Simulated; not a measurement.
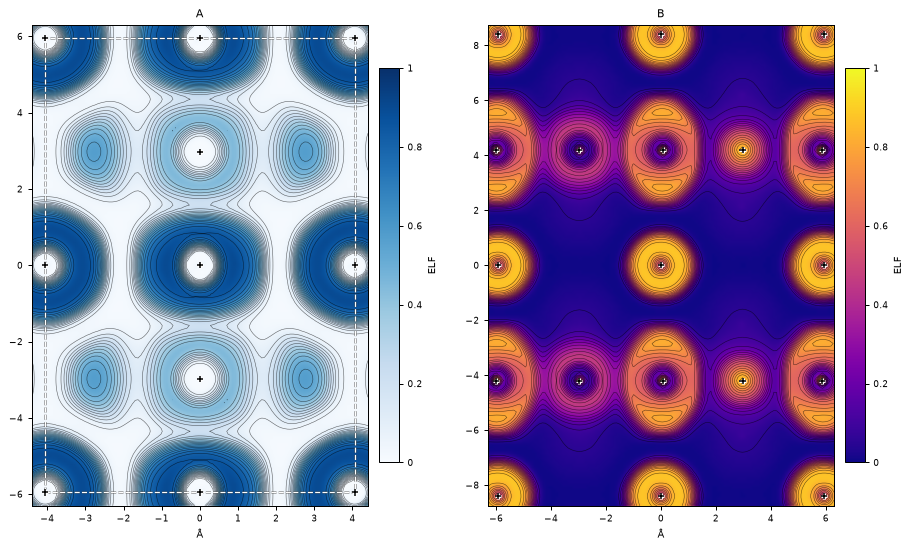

The ELF of 2 systems, each on a plane through atoms (crosses mark nuclei in the plane).

These are results of an electronic-structure code, DFT PBEsol, scalar-relativistic, plane waves, PAW, not measurements.

System 1: K2AgBiI6, the (011) plane of the conventional cell. Space group Fm-3m; a structure from a database of computed crystals, not necessarily the ambient phase.

System 2: CsPbBr3, the (100) plane of the conventional cell. Space group I4/mcm; a structure from a database of computed crystals, not necessarily the ambient phase.

```yaml
crystal:
  lattice:
    - [8.11449, 0.00000, 0.00000]
    - [0.00000, 8.11449, 0.00000]
    - [0.00000, 0.00000, 11.90814]
  atoms:
    - { symbol: Cs, position: [0.00000, 0.50000, 0.25000] }
    - { symbol: Cs, position: [0.50000, 0.00000, 0.75000] }
    - { symbol: Cs, position: [0.50000, 0.00000, 0.25000] }
    - { symbol: Cs, position: [0.00000, 0.50000, 0.75000] }
    - { symbol: Pb, position: [0.00000, 0.00000, 0.00000] }
    - { symbol: Pb, position: [0.50000, 0.50000, 0.50000] }
    - { symbol: Pb, position: [0.00000, 0.00000, 0.50000] }
    - { symbol: Pb, position: [0.50000, 0.50000, 0.00000] }
    - { symbol: Br, position: [0.00000, 0.00000, 0.25000] }
    - { symbol: Br, position: [0.50000, 0.50000, 0.75000] }
    - { symbol: Br, position: [0.00000, 0.00000, 0.75000] }
    - { symbol: Br, position: [0.50000, 0.50000, 0.25000] }
    - { symbol: Br, position: [0.18440, 0.68440, 0.00000] }
    - { symbol: Br, position: [0.68440, 0.18440, 0.50000] }
    - { symbol: Br, position: [0.81560, 0.31560, 0.00000] }
    - { symbol: Br, position: [0.31560, 0.81560, 0.50000] }
    - { symbol: Br, position: [0.31560, 0.18440, 0.00000] }
    - { symbol: Br, position: [0.81560, 0.68440, 0.50000] }
    - { symbol: Br, position: [0.18440, 0.31560, 0.50000] }
    - { symbol: Br, position: [0.68440, 0.81560, 0.00000] }
```

Question: Match each panel to its system.

Answer: Panel A is system 2, CsPbBr3: the plane holds Cs, Pb and Br. Pb–Br (2.98 Å): the ELF is about 0.25 at the midpoint. Panel B is system 1, K2AgBiI6: the plane holds K, Ag, Bi and I. Ag–I (2.90 Å): the ELF is about 0.30 at the midpoint and 0.15 at its lowest between the atoms.

Time and hardware: of two timed runs behind this (PBEsol single point; inputs of 10 atoms), the shorter needed 22 s of wall time and the longer 25 s, on 2 threads of Arm Neoverse V2. Launch command: `dft run input.yaml --threads 2 --pin off --max-ram 5120MiB --backend cpu --events-out ev --progress --plain --runs-dir out`. The hosts were shared with other jobs. The program was a development build.
